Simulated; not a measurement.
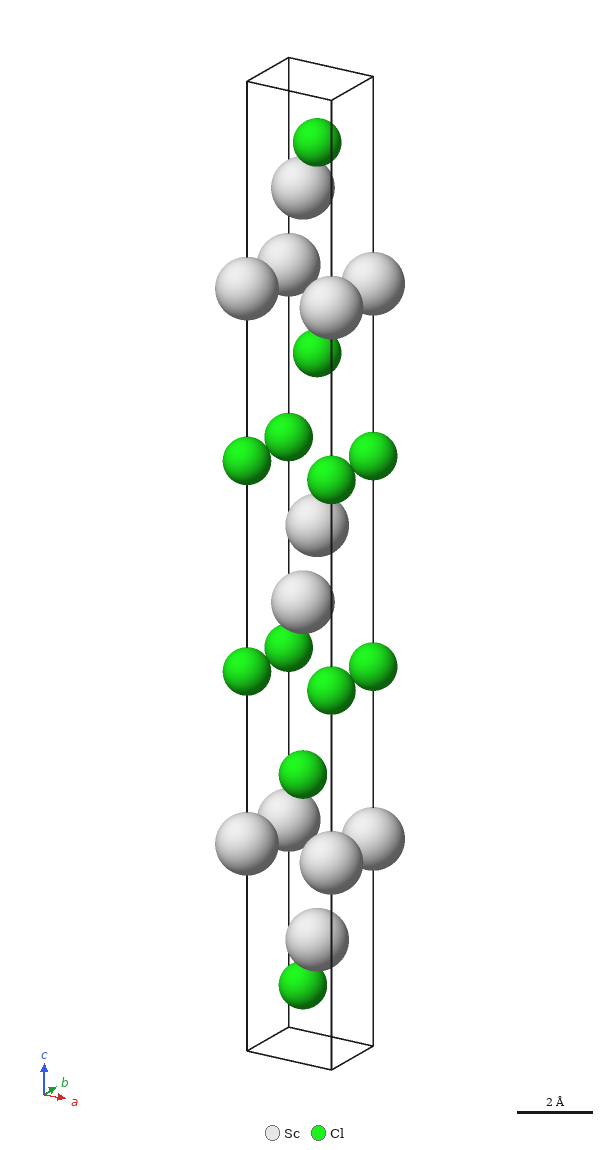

The figure gives a spheres-only picture of the atoms, viewed slightly off an axis. One conventional unit cell is framed, with atoms on its boundary repeated.

Q: Find the formula by counting the atoms in the cell.

A: ScCl. The cell holds 6 Sc, 6 Cl, counting shared atoms by their share.

Q: Lattice type?

A: Rhombohedral (trigonal R) lattice; the crystal system is trigonal.

Q: Give the space group.

A: R-3m (No. 166), with Sc on 6c and Cl on 6c.

It derives from a structure as deposited in the Crystallography Open Database. Earlier steps of the study may have refined or changed the cell and positions. It went into a calculation with the program.

Timing: the PBE single point behind this (4 atoms in its input) took 98 s of wall time on one thread (processor not recorded). The program was a development build.
